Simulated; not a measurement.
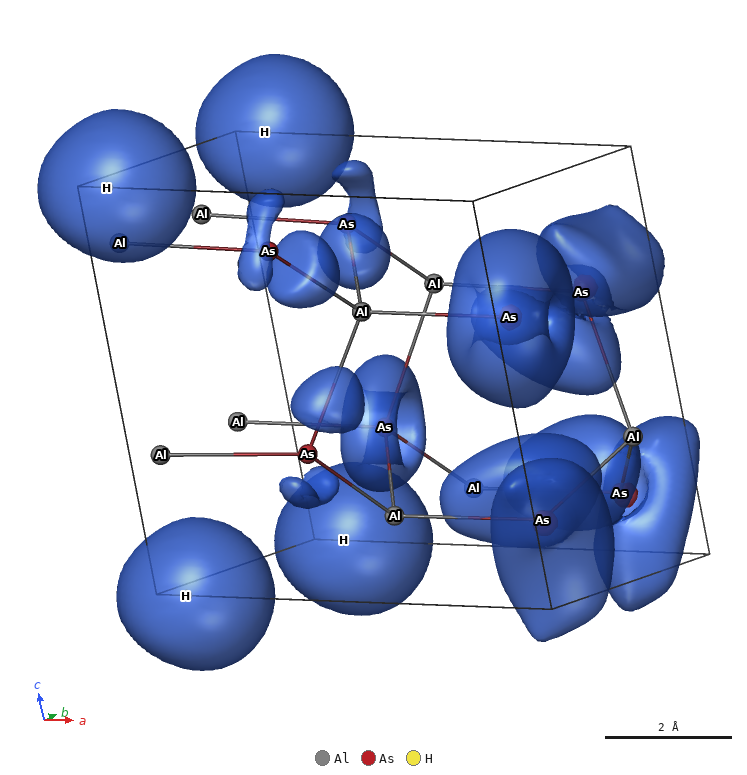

Figure. Al8As8H (cell with a defect). Isosurfaces of the spin density at +0.005 (blue) and −0.005 e/Å³ (red), seen slightly off an axis. Sticks mark near contacts.

The SCF solution may not be the lowest one; spin-polarised.

Method: DFT PBE, scalar-relativistic, plane waves, PAW.

Core electrons are frozen (PAW), and the valence fields are smoothed inside the atomic spheres.

```xyz
17
Lattice="0.0000 0.0000 6.6412 8.0833 0.0000 0.0000 -4.0417 7.0003 0.0000" Properties=species:S:1:pos:R:3 pbc="T T T"
Al    0.0000    2.2426    0.0677
Al   -2.0995    5.8790    0.0677
Al    4.0417    2.3334    0.0383
Al    2.0996    5.8790    0.0677
Al    2.0154    1.1636    3.3386
Al    0.0000    4.6669    3.4484
Al    6.0679    1.1636    3.3386
Al    4.0417    4.6732    3.3386
As    0.0000    2.3476    2.5430
As   -2.0085    5.8265    2.5430
As    4.0417    2.3334    2.5110
As    2.0085    5.8265    2.5430
As    2.0517    1.1845    5.8148
As    0.0000    4.6669    5.9351
As    6.0316    1.1845    5.8148
As    4.0417    4.6312    5.8148
H     0.0000    0.0000    0.5017
```

Where is the spin, and how is it ordered?

The largest spin moments sit on H: +0.3 μB in one cell of 17 atoms, with smaller moments on other sites: As (up to +0.05 μB): with much of the spin spread outside that site. The cell of the calculation (17 atoms) carries 1.0 μB of net spin moment.

The PBE relaxation behind this (17 atoms in its input) took 81 s on 4 threads of virtual AMD Turin (Zen 5), with a peak memory of 1.4 GiB. The command was `dft run input.yaml --threads 4 --pin off --max-ram 10240MiB --backend cpu --events-out ev --progress --plain --runs-dir out`. The host was shared with other jobs. The program was a development build.
